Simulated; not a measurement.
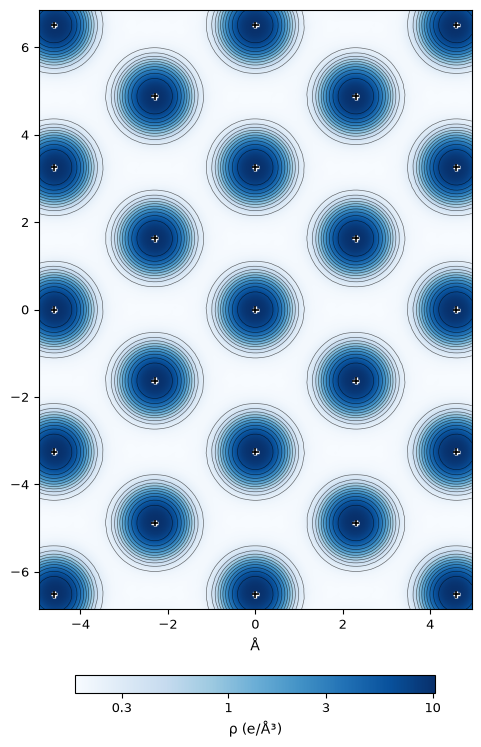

The valence pseudo-density on a plane through atoms (crosses mark nuclei in the plane).

Level of theory: DFT PBE, scalar-relativistic, plane waves, PAW.

Candidates:
A. SiO2, a = 5.11 Å, b = 5.11 Å, c = 5.59 Å, α = 90.00°, β = 90.00°, γ = 120.00°. Space group P6₂22; a cell that goes back to a database of computed crystals (as listed there, or changed since), not necessarily the ambient phase.
B. Ti, a = 9.21 Å, b = 9.21 Å, c = 9.21 Å, α = 60.00°, β = 60.00°, γ = 60.00°. Space group Im-3m; computed without spin polarisation.
C. SnO2, a = 4.74 Å, b = 4.74 Å, c = 3.19 Å, α = 90.00°, β = 90.00°, γ = 90.00°. Space group P4₂/mnm; computed pressure about 11 GPa in this cell.

Which candidate gave the map?

Candidate B: Ti on the (011̄) plane of the calculation cell, which holds Ti. Ti–Ti (2.82 Å): ρ at the midpoint is about 0.19 e/Å³.

Cost: 3 timed runs behind this (inputs of 6 to 32 atoms) needed 2.7 to 18 s of wall time each, on 2 to 4 threads of various AMD EPYC, Arm Neoverse and Intel Xeon processors. The hosts were shared, and the program was a development build.
